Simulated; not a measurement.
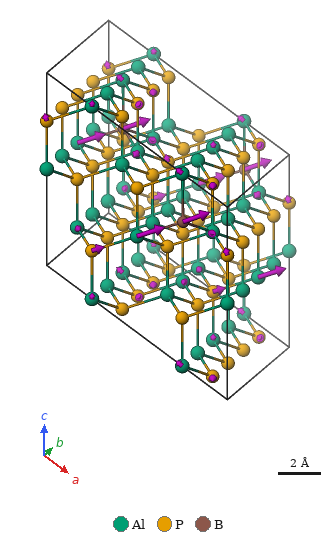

A relaxation of a defect cell of composition Al$_{16}$BP$_{16}$ (cell charge +1). The starting structure is drawn; purple arrows show the displacements, 2 times their true length.

The picture is a ball-and-stick view of the conventional cell (2 times the calculation's cell) (origin shifted), seen slightly off an axis. Lengths and directions refer to the drawn axes.

Case: B interstitial, charge +1, atoms relaxed.

Computed with DFT PBEsol, scalar-relativistic, plane waves, PAW. Set-up: plane-wave cutoff 420 eV; k-point mesh 2 × 2 × 2; occupations gaussian; smearing width 0.02 eV; mesh shifted by (0.5, 0.5, 0.5); no spin polarisation; atoms relaxed in a fixed cell; force threshold 0.02 eV/Å; at most 60 steps.

Question: What happened in the run?

Answer: The largest move is that of an Al atom, 0.75 Å along [1 0 1]. Largest moves by element: Al 0.75 Å, B 0.72 Å, P 0.34 Å. The lattice vectors keep their values. Near-neighbour distances that change, for instance: B–P 2.726 → 2.187 Å, B–P 2.695 → 2.187 Å, Al–P 2.369 → 2.774 Å, Al–P 2.369 → 2.505 Å. Among the angles between lasting bonds that change: P–Al–B 179.0° → 156.1°, Al–B–Al 108.7° → 88.0°, P–Al–B 70.4° → 90.6°. After 12 geometry steps the energy has fallen by 0.430 eV per cell of the calculation. The largest force component goes from 0.42 to 0.011 eV/Å.

Limits of the set-up: the cell is charged, on a uniform background, and energies carry no finite-size correction.

Run time: a run of the PBEsol relaxation behind this (33 atoms in its input) took 1.9 min on 4 threads of Intel Xeon Platinum 8259CL (Skylake/Cascade Lake), with a peak memory of 1.6 GiB. The command was `dft run input.yaml --threads 4 --pin off --max-ram 8192MiB --backend cpu --events-out ev --progress --plain --runs-dir out`. The host was shared with other jobs. The program was a development build.
